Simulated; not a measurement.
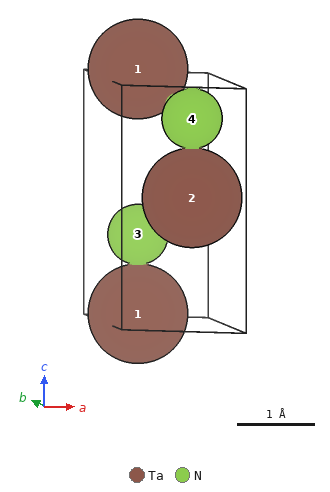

*The input geometry (ball-and-stick view of the cell of the calculation, seen slightly off an axis; atoms are numbered from 1 in the order of the input).*

## TaN: geometry relaxation (part 1 of 2)

The run: geometry relaxation of TaN (4 atoms in the cell). Method and program: DFT, PBE, plane waves, PAW, no spin polarisation.

The structure derives from an entry of the Crystallography Open Database. Some settings of this run were made unusual or wrong on purpose. Figures and captions count atoms from 1; the log counts them from 0 in places.

**Log**
```
The last accepted step is kept in [file] (removed where the run ends without a failure and the disk answers)
Engine: dft, x86_64-unknown-linux-gnu
Pseudopotentials: kind: paw
Pseudopotential: Ta, paw, valence charge 13, recommended cutoff 420 eV (normal), Ta.paw
Pseudopotential: N, paw, valence charge 5, recommended cutoff 420 eV (normal), N.paw
Functional definition: PBE
  parameter kappa = 0.804
  parameter beta = 0.06672455060314922
  exchange = pbe_x(kappa = kappa, mu = beta*pi^2/3)
  correlation = pbe_c(beta = beta)
Crystal: 4 atoms, lattice volume = 7.776 Å³
Basis set: ecut = 420 eV, 149 PW (Γ), exchange–correlation on 24×24×48 points (8 copies of the dense FFT grid, shifted against one another)
Bands: 22, of which v1, the nominal top of the filled ones, is band 18 counted from 1 (17 counted from 0)
Symmetry: 12 space group operations
Space group: P63mc (ITA 186), of the structure as read, at distance tolerance 2.0e-5 Å
k-points: 185 of 2592 (time reversal used)
Non-local potential: Ta, projectors of the file, l = 0: 3, l = 1: 2, l = 2: 2, l = 3: 1
Non-local potential: N, projectors of the file, l = 0: 2, l = 1: 2, l = 2: 1
PAW form: soft (Blöchl's): semilocal exchange-correlation on the pseudo side does not see the compensation charge
PAW one-centre angular grid: Ta, 590 points (default); XC on 64 Gauss nodes
PAW one-centre angular grid: N, 110 points (default); XC on 64 Gauss nodes
Initial density: superposition of atomic densities (neutral atoms: chi_scale 0, normalization atom), corrected by the library's trained network
Initial wavefunctions: pseudopotential atomic-orbital guess
Functional: x = pbe(κ = 0.804, μ = 0.2195149727645171), c = pbe(β = 0.06672455060314922)
SCF iter   1: F=—  HF=-21242.732494 eV  |F-HF|=—  |Δ(HF+E_count)|=         —  Δρ=7.90e0  dr2=2.04e3  ethr=1.77e-3  ⟨swp⟩=16.2  Hψ=43007  notcnv=0
preconditioner: auto → LDOS  [metal: Δε(μ)=0.064 eV  Ē_g=52.082 eV  σ=0.100 eV  W_gap=0.35  n_scr=2 (ndim 8)  ℏωp=75.3 eV  f_vac=0.278  D(μ)=0.23/eV (n_scr^D=2)  β→1.0]
SCF iter   2: F=—  HF=-20208.061764 eV  |F-HF|=—  |Δ(HF+E_count)|=    1.03e3  Δρ=2.32e0  dr2=1.91e2  ethr=1.77e-3  ⟨swp⟩=9.2  Hψ=30767  notcnv=0  defer=27
preconditioner: auto → none  [metal: Δε(μ)=0.090 eV  Ē_g=41.150 eV  σ=0.100 eV  W_gap=0.47  n_scr=2 (ndim 8)  ℏωp=69.5 eV  f_vac=0.000  D(μ)=0.63/eV (n_scr^D=2)  β→0.5]
SCF iter   3: F=—  HF=-20096.105754 eV  |F-HF|=—  |Δ(HF+E_count)|=    1.12e2  Δρ=3.79e-1  dr2=3.06e0  ethr=1.77e-3  ⟨swp⟩=7.3  Hψ=47504  notcnv=0  defer=174
automatic band count: the SCF goes on with 26 bands, as 22 were too few: the levels above may hold too much charge
SCF iter   4: F=—  HF=-20094.904643 eV  |F-HF|=—  |Δ(HF+E_count)|=    1.20e0  Δρ=4.54e-2  dr2=4.27e-2  ethr=1.77e-3  ⟨swp⟩=3.0  Hψ=11235  notcnv=0  defer=460
SCF iter   5: F=—  HF=-20094.888018 eV  |F-HF|=—  |Δ(HF+E_count)|=   1.66e-2  Δρ=6.74e-3  dr2=6.48e-4  ethr=1.19e-4  ⟨swp⟩=3.2  Hψ=9480  notcnv=0  defer=460
SCF iter   6: F=—  HF=-20094.888254 eV  |F-HF|=—  |Δ(HF+E_count)|=   2.36e-4  Δρ=9.14e-4  dr2=1.04e-5  ethr=1.80e-6  ⟨swp⟩=2.9  Hψ=8221  notcnv=0  defer=460
SCF iter   7: F=—  HF=-20094.888253 eV  |F-HF|=—  |Δ(HF+E_count)|=   9.28e-7  Δρ=9.32e-5  dr2=2.22e-7  ethr=2.90e-8  ⟨swp⟩=3.0  Hψ=8296  notcnv=0  defer=460
SCF iter   8: F=-20094.888253 eV  HF=-20094.888253 eV  |F-HF|=1.86e-9  |Δ(HF+E_count)|=   7.01e-8  Δρ=1.17e-5  dr2=3.64e-9  ethr=2.78e-10  ⟨swp⟩=12.9  Hψ=26011  notcnv=0
SCF 1 converged in 8 iterations: F = -20094.888253 eV  dr2 = 3.64e-9
  greatest PAW one-centre occupation: 1.026 electrons in one spin orbital (limit 2), on the Ta atom at site 1 (counted from 0), in its partial waves of l = 1
relax step   1: F+E_penalty+E_count = -20094.88825263 eV  Δ(F+E_penalty+E_count) = +0.000e0 eV  max|allowed force component| = 1.124e1 eV/Å  Δτ_max = 0.0000 Å  P = +20257.983 GPa  Ω = 7.776 Å³  (8 SCF iters, dr2 threshold 1.00e-7 eV, accepted)
Crystal: 4 atoms, lattice volume = 8.858 Å³
Basis set: ecut = 420 eV, 173 PW (Γ), exchange–correlation on 24×24×48 points (8 copies of the dense FFT grid, shifted against one another)
Bands: 26, of which v1, the nominal top of the filled ones, is band 18 counted from 1 (17 counted from 0)
Initial density: handed on by an earlier stage of this run
Initial wavefunctions: those handed on with the density
iter 1 solved again at ethr=2.47e-3 eV; its pass at ethr=3.10e-3 eV (dr2=8.91e-1 eV) is discarded
SCF iter   1: F=—  HF=-20211.937019 eV  |F-HF|=—  |Δ(HF+E_count)|=         —  Δρ=1.51e-1  dr2=8.90e-1  ethr=2.47e-3  ⟨swp⟩=1.4  Hψ=31061  notcnv=0
preconditioner: auto → none  [metal: Δε(μ)=0.044 eV  Ē_g=45.488 eV  σ=0.100 eV  W_gap=0.24  n_scr=2 (ndim 8)  ℏωp=67.6 eV  f_vac=0.000  D(μ)=0.47/eV (n_scr^D=2)]
SCF iter   2: F=—  HF=-20210.932905 eV  |F-HF|=—  |Δ(HF+E_count)|=    1.00e0  Δρ=3.17e-2  dr2=2.92e-2  ethr=2.47e-3  ⟨swp⟩=3.4  Hψ=10062  notcnv=0
SCF iter   3: F=—  HF=-20210.758263 eV  |F-HF|=—  |Δ(HF+E_count)|=   1.75e-1  Δρ=9.09e-3  dr2=2.79e-3  ethr=8.11e-5  ⟨swp⟩=2.9  Hψ=10623  notcnv=0  defer=120
SCF iter   4: F=—  HF=-20210.753093 eV  |F-HF|=—  |Δ(HF+E_count)|=   5.17e-3  Δρ=1.78e-3  dr2=4.96e-5  ethr=7.76e-6  ⟨swp⟩=2.5  Hψ=8378  notcnv=0  defer=120
SCF iter   5: F=—  HF=-20210.753167 eV  |F-HF|=—  |Δ(HF+E_count)|=   7.39e-5  Δρ=2.57e-4  dr2=1.36e-6  ethr=1.38e-7  ⟨swp⟩=3.1  Hψ=8722  notcnv=0  defer=120
SCF iter   6: F=-20210.753168 eV  HF=-20210.753168 eV  |F-HF|=2.48e-8  |Δ(HF+E_count)|=   1.25e-6  Δρ=2.55e-5  dr2=3.25e-8  ethr=1.11e-9  ⟨swp⟩=10.3  Hψ=26553  notcnv=0
SCF 2 converged in 6 iterations: F = -20210.753168 eV  dr2 = 3.25e-8
relax step   2: F+E_penalty+E_count = -20210.75316783 eV  Δ(F+E_penalty+E_count) = -1.159e2 eV  max|allowed force component| = 1.382e1 eV/Å  Δτ_max = 0.0005 Å  P = +14318.441 GPa  Ω = 8.858 Å³  energy of the carried Pulay correction = -1.633e-1 eV  (6 SCF iters, dr2 threshold 4.00e-7 eV, accepted)
[... from here on the SCF iterations and repeated set-up lines of each step are left out, up to the last step ...]
SCF 3 converged in 6 iterations: F = -20299.144124 eV  dr2 = 1.38e-8
relax step   3: F+E_penalty+E_count = -20299.14412353 eV  Δ(F+E_penalty+E_count) = -8.839e1 eV  max|allowed force component| = 1.300e1 eV/Å  Δτ_max = 0.0004 Å  P = +10283.348 GPa  Ω = 10.016 Å³  energy of the carried Pulay correction = -3.163e-1 eV  (6 SCF iters, dr2 threshold 4.00e-7 eV, accepted)
SCF 4 converged in 6 iterations: F = -20367.819188 eV  dr2 = 2.39e-8
relax step   4: F+E_penalty+E_count = -20367.81918821 eV  Δ(F+E_penalty+E_count) = -6.868e1 eV  max|allowed force component| = 1.091e1 eV/Å  Δτ_max = 0.0012 Å  P = +7494.048 GPa  Ω = 11.259 Å³  energy of the carried Pulay correction = -4.601e-1 eV  (6 SCF iters, dr2 threshold 4.00e-7 eV, accepted)
SCF 5 converged in 6 iterations: F = -20421.602470 eV  dr2 = 5.99e-9
relax step   5: F+E_penalty+E_count = -20421.60246952 eV  Δ(F+E_penalty+E_count) = -5.378e1 eV  max|allowed force component| = 8.313e0 eV/Å  Δτ_max = 0.0019 Å  P = +5550.098 GPa  Ω = 12.582 Å³  energy of the carried Pulay correction = -5.943e-1 eV  (6 SCF iters, dr2 threshold 4.00e-7 eV, accepted)
SCF 6 converged in 6 iterations: F = -20463.760965 eV  dr2 = 2.01e-8
relax step   6: F+E_penalty+E_count = -20463.76096523 eV  Δ(F+E_penalty+E_count) = -4.216e1 eV  max|allowed force component| = 5.970e0 eV/Å  Δτ_max = 0.0024 Å  P = +4168.048 GPa  Ω = 13.967 Å³  energy of the carried Pulay correction = -7.182e-1 eV  (6 SCF iters, dr2 threshold 4.00e-7 eV, accepted)
SCF 7 converged in 6 iterations: F = -20497.443396 eV  dr2 = 1.23e-8
relax step   7: F+E_penalty+E_count = -20497.44339646 eV  Δ(F+E_penalty+E_count) = -3.368e1 eV  max|allowed force component| = 4.684e0 eV/Å  Δτ_max = 0.0026 Å  P = +3145.821 GPa  Ω = 15.433 Å³  energy of the carried Pulay correction = -8.340e-1 eV  (6 SCF iters, dr2 threshold 4.00e-7 eV, accepted)
SCF 8 converged in 6 iterations: F = -20524.015096 eV  dr2 = 6.00e-9
relax step   8: F+E_penalty+E_count = -20524.01509595 eV  Δ(F+E_penalty+E_count) = -2.657e1 eV  max|allowed force component| = 3.245e0 eV/Å  Δτ_max = 0.0029 Å  P = +2374.719 GPa  Ω = 16.959 Å³  energy of the carried Pulay correction = -9.408e-1 eV  (6 SCF iters, dr2 threshold 4.00e-7 eV, accepted)
SCF 9 converged in 6 iterations: F = -20545.321528 eV  dr2 = 2.65e-9
relax step   9: F+E_penalty+E_count = -20545.32152755 eV  Δ(F+E_penalty+E_count) = -2.131e1 eV  max|allowed force component| = 3.104e0 eV/Å  Δτ_max = 0.0024 Å  P = +1772.740 GPa  Ω = 18.584 Å³  energy of the carried Pulay correction = -1.042e0 eV  (6 SCF iters, dr2 threshold 4.00e-7 eV, accepted)
SCF 10 converged in 6 iterations: F = -20562.001419 eV  dr2 = 1.82e-9
relax step  10: F+E_penalty+E_count = -20562.00141913 eV  Δ(F+E_penalty+E_count) = -1.668e1 eV  max|allowed force component| = 2.172e0 eV/Å  Δτ_max = 0.0030 Å  P = +1300.259 GPa  Ω = 20.306 Å³  energy of the carried Pulay correction = -1.137e0 eV  (6 SCF iters, dr2 threshold 4.00e-7 eV, accepted)
SCF 11 converged in 6 iterations: F = -20574.779134 eV  dr2 = 2.91e-9
relax step  11: F+E_penalty+E_count = -20574.77913425 eV  Δ(F+E_penalty+E_count) = -1.278e1 eV  max|allowed force component| = 1.264e0 eV/Å  Δτ_max = 0.0031 Å  P = +923.390 GPa  Ω = 22.135 Å³  energy of the carried Pulay correction = -1.228e0 eV  (6 SCF iters, dr2 threshold 4.00e-7 eV, accepted)
SCF 12 converged in 6 iterations: F = -20584.066874 eV  dr2 = 4.61e-9
relax step  12: F+E_penalty+E_count = -20584.06687425 eV  Δ(F+E_penalty+E_count) = -9.288e0 eV  max|allowed force component| = 7.375e-1 eV/Å  Δτ_max = 0.0028 Å  P = +625.566 GPa  Ω = 24.052 Å³  energy of the carried Pulay correction = -1.312e0 eV  (6 SCF iters, dr2 threshold 4.00e-7 eV, accepted)
SCF 13 converged in 6 iterations: F = -20590.498888 eV  dr2 = 8.35e-9
relax step  13: F+E_penalty+E_count = -20590.49888797 eV  Δ(F+E_penalty+E_count) = -6.432e0 eV  max|allowed force component| = 2.636e-1 eV/Å  Δτ_max = 0.0028 Å  P = +379.957 GPa  Ω = 26.110 Å³  energy of the carried Pulay correction = -1.393e0 eV  (6 SCF iters, dr2 threshold 4.00e-7 eV, accepted)
SCF 14 converged in 6 iterations: F = -20594.476730 eV  dr2 = 1.45e-8
relax step  14: F+E_penalty+E_count = -20594.47672957 eV  Δ(F+E_penalty+E_count) = -3.978e0 eV  max|allowed force component| = 3.004e-1 eV/Å  Δτ_max = 0.0014 Å  P = +161.424 GPa  Ω = 28.550 Å³  energy of the carried Pulay correction = -1.479e0 eV  (6 SCF iters, dr2 threshold 4.00e-7 eV, accepted)
SCF 15 converged in 6 iterations: F = -20595.548828 eV  dr2 = 1.45e-8
relax step  15: F+E_penalty+E_count = -20595.54882809 eV  Δ(F+E_penalty+E_count) = -1.072e0 eV  max|allowed force component| = 8.798e-1 eV/Å  Δτ_max = 0.0054 Å  P = -3.671 GPa  Ω = 31.049 Å³  energy of the carried Pulay correction = -1.557e0 eV  (6 SCF iters, dr2 threshold 4.00e-7 eV, accepted)
SCF 16 converged in 6 iterations: F = -20595.563207 eV  dr2 = 5.04e-11
relax step  16: F+E_penalty+E_count = -20595.56320656 eV  Δ(F+E_penalty+E_count) = -1.438e-2 eV  max|allowed force component| = 1.152e-1 eV/Å  Δτ_max = 0.0015 Å  P = -0.747 GPa  Ω = 30.936 Å³  energy of the carried Pulay correction = -1.553e0 eV  (6 SCF iters, dr2 threshold 4.00e-7 eV, accepted)
SCF 17 converged in 6 iterations: F = -20595.563813 eV  dr2 = 1.58e-11
relax step  17: F+E_penalty+E_count = -20595.56381271 eV  Δ(F+E_penalty+E_count) = -6.062e-4 eV  max|allowed force component| = 1.031e-3 eV/Å  Δτ_max = 0.0002 Å  P = +0.068 GPa  Ω = 30.938 Å³  energy of the carried Pulay correction = -1.553e0 eV  (6 SCF iters, dr2 threshold 4.00e-7 eV, accepted)
SCF 18 converged in 6 iterations: F = -20595.563771 eV  dr2 = 2.64e-11
relax step  18: F+E_penalty+E_count = -20595.56377079 eV  Δ(F+E_penalty+E_count) = +4.192e-5 eV  max|allowed force component| = 4.998e-4 eV/Å  Δτ_max = 0.0000 Å  P = +0.001 GPa  Ω = 30.940 Å³  energy of the carried Pulay correction = -1.553e0 eV  (6 SCF iters, dr2 threshold 1.71e-8 eV, accepted)
SCF 19 converged in 9 iterations: F = -20619.930679 eV  dr2 = 6.64e-12
relax step  19: F+E_penalty+E_count = -20619.93067935 eV  Δ(F+E_penalty+E_count) = -2.437e1 eV  max|allowed force component| = 2.643e0 eV/Å  Δτ_max = 0.0000 Å  P = +362.018 GPa  Ω = 30.940 Å³  stress off target by 4.56e2 GPa  SCF on the basis re-selected at this cell (its energy is not comparable with the rows above)  (9 SCF iters)
SCF 20 converged in 6 iterations: F = -20625.408946 eV  dr2 = 1.08e-7
relax step  20: F+E_penalty+E_count = -20625.40894645 eV  Δ(F+E_penalty+E_count) = -5.478e0 eV  max|allowed force component| = 1.922e0 eV/Å  Δτ_max = 0.0015 Å  P = +252.263 GPa  Ω = 33.827 Å³  energy of the carried Pulay correction = -1.447e-2 eV  (6 SCF iters, dr2 threshold 4.00e-7 eV, accepted)
SCF 21 converged in 6 iterations: F = -20629.361347 eV  dr2 = 7.88e-8
relax step  21: F+E_penalty+E_count = -20629.36134696 eV  Δ(F+E_penalty+E_count) = -3.952e0 eV  max|allowed force component| = 7.559e-1 eV/Å  Δτ_max = 0.0040 Å  P = +169.834 GPa  Ω = 36.857 Å³  energy of the carried Pulay correction = -3.552e-2 eV  (6 SCF iters, dr2 threshold 4.00e-7 eV, accepted)
SCF 22 converged in 6 iterations: F = -20632.145831 eV  dr2 = 2.68e-8
relax step  22: F+E_penalty+E_count = -20632.14583106 eV  Δ(F+E_penalty+E_count) = -2.784e0 eV  max|allowed force component| = 1.783e-1 eV/Å  Δτ_max = 0.0033 Å  P = +105.013 GPa  Ω = 40.178 Å³  energy of the carried Pulay correction = -6.161e-2 eV  (6 SCF iters, dr2 threshold 4.00e-7 eV, accepted)
SCF 23 converged in 6 iterations: F = -20633.803603 eV  dr2 = 8.02e-8
relax step  23: F+E_penalty+E_count = -20633.80360259 eV  Δ(F+E_penalty+E_count) = -1.658e0 eV  max|allowed force component| = 8.687e-2 eV/Å  Δτ_max = 0.0033 Å  P = +58.610 GPa  Ω = 43.526 Å³  energy of the carried Pulay correction = -8.463e-2 eV  (6 SCF iters, dr2 threshold 4.00e-7 eV, accepted)
SCF 24 converged in 6 iterations: F = -20634.645267 eV  dr2 = 9.02e-8
relax step  24: F+E_penalty+E_count = -20634.64526652 eV  Δ(F+E_penalty+E_count) = -8.417e-1 eV  max|allowed force component| = 1.664e-1 eV/Å  Δτ_max = 0.0035 Å  P = +25.644 GPa  Ω = 46.829 Å³  energy of the carried Pulay correction = -1.047e-1 eV  (6 SCF iters, dr2 threshold 4.00e-7 eV, accepted)
SCF 25 converged in 6 iterations: F = -20634.923148 eV  dr2 = 2.37e-8
relax step  25: F+E_penalty+E_count = -20634.92314794 eV  Δ(F+E_penalty+E_count) = -2.779e-1 eV  max|allowed force component| = 1.207e-1 eV/Å  Δτ_max = 0.0050 Å  P = +4.941 GPa  Ω = 49.656 Å³  energy of the carried Pulay correction = -1.203e-1 eV  (6 SCF iters, dr2 threshold 4.00e-7 eV, accepted)
SCF 26 converged in 6 iterations: F = -20634.943781 eV  dr2 = 4.27e-9
relax step  26: F+E_penalty+E_count = -20634.94378070 eV  Δ(F+E_penalty+E_count) = -2.063e-2 eV  max|allowed force component| = 4.755e-2 eV/Å  Δτ_max = 0.0035 Å  P = +0.257 GPa  Ω = 50.526 Å³  energy of the carried Pulay correction = -1.250e-1 eV  (6 SCF iters, dr2 threshold 4.00e-7 eV, accepted)
SCF 27 converged in 6 iterations: F = -20634.943855 eV  dr2 = 1.07e-11
relax step  27: F+E_penalty+E_count = -20634.94385529 eV  Δ(F+E_penalty+E_count) = -7.459e-5 eV  max|allowed force component| = 2.806e-3 eV/Å  Δτ_max = 0.0001 Å  P = -0.012 GPa  Ω = 50.554 Å³  energy of the carried Pulay correction = -1.251e-1 eV  (6 SCF iters, dr2 threshold 4.00e-7 eV, accepted)
SCF 28 converged in 7 iterations: F = -20635.486198 eV  dr2 = 1.90e-11
relax step  28: F+E_penalty+E_count = -20635.48619794 eV  Δ(F+E_penalty+E_count) = -5.423e-1 eV  max|allowed force component| = 4.503e-3 eV/Å  Δτ_max = 0.0000 Å  P = +9.005 GPa  Ω = 50.554 Å³  stress off target by 1.01e1 GPa  SCF on the basis re-selected at this cell (its energy is not comparable with the rows above)  (7 SCF iters)
SCF 29 converged in 6 iterations: F = -20635.541152 eV  dr2 = 6.66e-9
relax step  29: F+E_penalty+E_count = -20635.54115189 eV  Δ(F+E_penalty+E_count) = -5.495e-2 eV  max|allowed force component| = 3.283e-2 eV/Å  Δτ_max = 0.0049 Å  P = +1.727 GPa  Ω = 52.080 Å³  energy of the carried Pulay correction = -4.315e-3 eV  (6 SCF iters, dr2 threshold 4.00e-7 eV, accepted)
SCF 30 converged in 6 iterations: F = -20635.542217 eV  dr2 = 1.53e-9
relax step  30: F+E_penalty+E_count = -20635.54221704 eV  Δ(F+E_penalty+E_count) = -1.065e-3 eV  max|allowed force component| = 1.078e-2 eV/Å  Δτ_max = 0.0024 Å  P = -0.427 GPa  Ω = 52.630 Å³  energy of the carried Pulay correction = -6.099e-3 eV  (6 SCF iters, dr2 threshold 4.00e-7 eV, accepted)
SCF 31 converged in 6 iterations: F = -20635.542941 eV  dr2 = 8.49e-11
relax step  31: F+E_penalty+E_count = -20635.54294106 eV  Δ(F+E_penalty+E_count) = -7.240e-4 eV  max|allowed force component| = 2.987e-2 eV/Å  Δτ_max = 0.0016 Å  P = -0.088 GPa  Ω = 52.521 Å³  energy of the carried Pulay correction = -5.732e-3 eV  (6 SCF iters, dr2 threshold 4.00e-7 eV, accepted)
SCF 32 converged in 6 iterations: F = -20635.543045 eV  dr2 = 3.03e-11
relax step  32: F+E_penalty+E_count = -20635.54304457 eV  Δ(F+E_penalty+E_count) = -1.035e-4 eV  max|allowed force component| = 2.152e-4 eV/Å  Δτ_max = 0.0006 Å  P = -0.008 GPa  Ω = 52.508 Å³  energy of the carried Pulay correction = -5.690e-3 eV  (6 SCF iters, dr2 threshold 5.57e-8 eV, accepted)
SCF 33 converged in 6 iterations: F = -20635.549405 eV  dr2 = 1.02e-12
relax step  33: F+E_penalty+E_count = -20635.54940452 eV  Δ(F+E_penalty+E_count) = -6.360e-3 eV  max|allowed force component| = 3.231e-6 eV/Å  Δτ_max = 0.0000 Å  P = +0.029 GPa  Ω = 52.508 Å³  stress off target by 8.50e-2 GPa  SCF on the basis re-selected at this cell (its energy is not comparable with the rows above)  (6 SCF iters)
SCF 34 converged in 6 iterations: F = -20635.549387 eV  dr2 = 4.29e-12
relax step  34: F+E_penalty+E_count = -20635.54938712 eV  Δ(F+E_penalty+E_count) = +1.740e-5 eV  max|allowed force component| = 5.946e-5 eV/Å  Δτ_max = 0.0002 Å  P = +0.001 GPa  Ω = 52.522 Å³  energy of the carried Pulay correction = -3.317e-5 eV  (6 SCF iters, dr2 threshold 1.81e-8 eV, accepted)
iter 1 solved again at ethr=3.19e-8 eV; its pass at ethr=3.10e-3 eV (dr2=1.15e-5 eV) is discarded
SCF iter   1: F=—  HF=-20635.549389 eV  |F-HF|=—  |Δ(HF+E_count)|=         —  Δρ=1.05e-4  dr2=1.19e-7  ethr=3.19e-8  ⟨swp⟩=3.3  Hψ=33495  notcnv=0
preconditioner: auto → Kerker (q_TF=auto, 2.562 Å⁻¹)  [metal: Δε(μ)=0.054 eV  Ē_g=10.122 eV  σ=0.100 eV  W_gap=0.28  n_scr=22 (ndim 8)  ℏωp=22.9 eV  f_vac=0.000  D(μ)=0.76/eV (n_scr^D=2)]
SCF iter   2: F=—  HF=-20635.549411 eV  |F-HF|=—  |Δ(HF+E_count)|=   2.18e-5  Δρ=5.33e-5  dr2=3.07e-8  ethr=3.31e-10  ⟨swp⟩=1.4  Hψ=5053  notcnv=0
iter 3 did not close the SCF: its close was put off for the readings that it lacked (scf_convergence_deferred on its scf_iter line)
SCF iter   3: F=-20635.549418 eV  HF=-20635.549418 eV  |F-HF|=1.46e-11  |Δ(HF+E_count)|=   7.02e-6  Δρ=1.75e-7  dr2=1.28e-11  ethr=8.52e-11  ⟨swp⟩=1.0  Hψ=4810  notcnv=0
iter 4 did not close the SCF: its close was put off for the readings that it lacked (scf_convergence_deferred on its scf_iter line)
SCF iter   4: F=-20635.549418 eV  HF=-20635.549418 eV  |F-HF|=3.64e-12  |Δ(HF+E_count)|=  3.27e-11  Δρ=5.06e-8  dr2=5.11e-13  ethr=1.00e-12  ⟨swp⟩=1.8  Hψ=5347  notcnv=0
iter 5 did not close the SCF: its close was put off for the readings that it lacked (scf_convergence_deferred on its scf_iter line)
SCF iter   5: F=-20635.549418 eV  HF=-20635.549418 eV  |F-HF|=7.28e-12  |Δ(HF+E_count)|=    0.00e0  Δρ=1.92e-8  dr2=1.37e-13  ethr=1.00e-12  ⟨swp⟩=1.0  Hψ=4810  notcnv=0
iter 6 did not close the SCF: its close was put off for the readings that it lacked (scf_convergence_deferred on its scf_iter line)
SCF iter   6: F=-20635.549418 eV  HF=-20635.549418 eV  |F-HF|=3.64e-12  |Δ(HF+E_count)|=  7.28e-12  Δρ=4.14e-9  dr2=1.14e-14  ethr=1.00e-12  ⟨swp⟩=1.0  Hψ=4810  notcnv=0
SCF iter   7: F=-20635.549418 eV  HF=-20635.549418 eV  |F-HF|=3.64e-12  |Δ(HF+E_count)|=  1.09e-11  Δρ=8.44e-10  dr2=4.64e-16  ethr=1.00e-12  ⟨swp⟩=1.9  Hψ=10956  notcnv=0
SCF 35 converged in 7 iterations: F = -20635.549418 eV  dr2 = 4.64e-16
relax step  35: F+E_penalty+E_count = -20635.54941823 eV  Δ(F+E_penalty+E_count) = -3.111e-5 eV  max|allowed force component| = 5.112e-5 eV/Å  Δτ_max = 0.0000 Å  P = +0.001 GPa  Ω = 52.522 Å³  stress off target by 3.68e-3 GPa  SCF on the basis re-selected at this cell (its energy is not comparable with the rows above)  (7 SCF iters)
```
